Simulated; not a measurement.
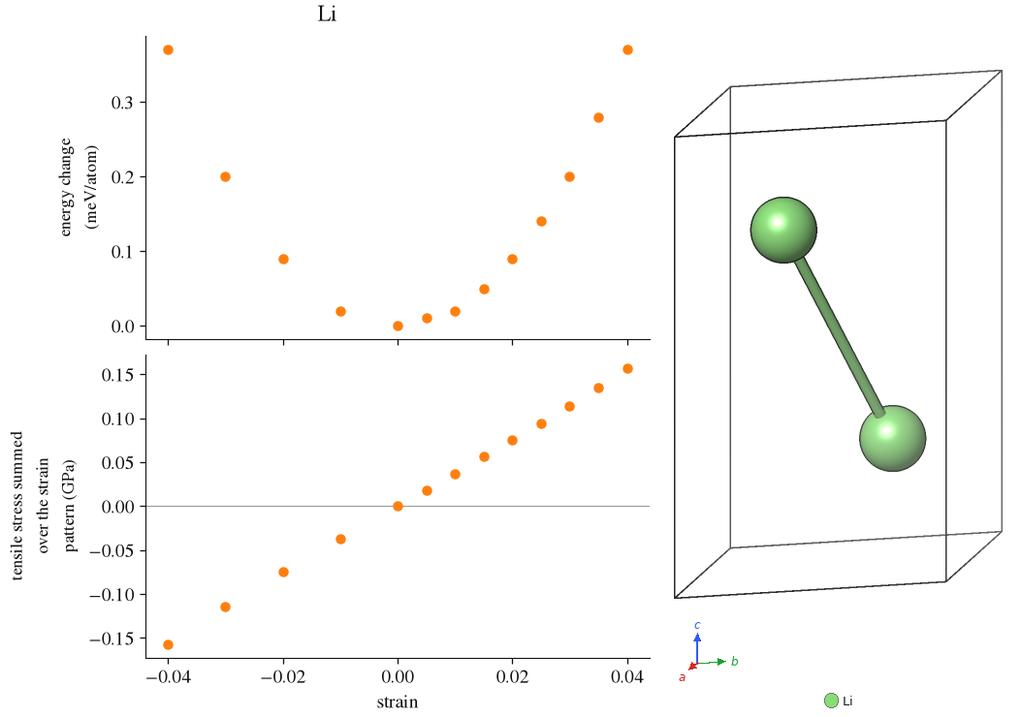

The picture above shows the energy change and tensile stress summed over the strain pattern against strain for Li, space group P6_3/mmc (No. 194). The cell is drawn beside the plot.

The given structure:
```yaml
crystal:
  lattice:
    - [3.11100, 0.00000, 0.00000]
    - [-1.55550, 2.69421, 0.00000]
    - [0.00000, 0.00000, 5.09300]
  atoms:
    - { symbol: Li, position: [0.33333, 0.66667, 0.25000] }
    - { symbol: Li, position: [0.66667, 0.33333, 0.75000] }
```

Computed with an electronic-structure code: homogeneous strain of a crystal along one Voigt pattern with engineering shear, fractional coordinates fixed, by plane-wave density functional theory with PAW datasets, free energies less that of the undisturbed cell; scalar-relativistic. Level: PBEsol, no spin polarisation.

wave cutoff 420 eV; k mesh 18×18×10; occupations Gaussian; smearing width 0.15 eV; k shift (0, 0, 0) (mesh steps); start as given; strain pattern (0, 0, 0, 1, 0, 0) (xx yy zz yz xz xy with engineering shear).

The points at strain −0.03, −0.01, 0.02 and 0.04 follow from computed ones by symmetry.

> Where does the curve of the energy change have its lowest point?

The lowest computed point is at strain 0.000 (0.00 meV/atom), and no other minimum shows.

> What does the tensile stress summed over the strain pattern do across the range?

It rises from −0.157 GPa at strain −0.040 to 0.157 GPa at 0.040, and changes sign near 0.000.

Limits of the calculation: reference crystal is not relaxed.

Run times: 9 of the runs behind this (PBEsol single point; inputs of 2 atoms) took 5.1 to 15 s of wall time each (median 14 s), on one thread of Arm Neoverse V1. Launch command: `dft run input.yaml --threads 1 --pin off --max-ram 2560MiB --backend cpu --events-out ev --progress --plain --runs-dir out`. The hosts were shared with other jobs. The program was a development build.
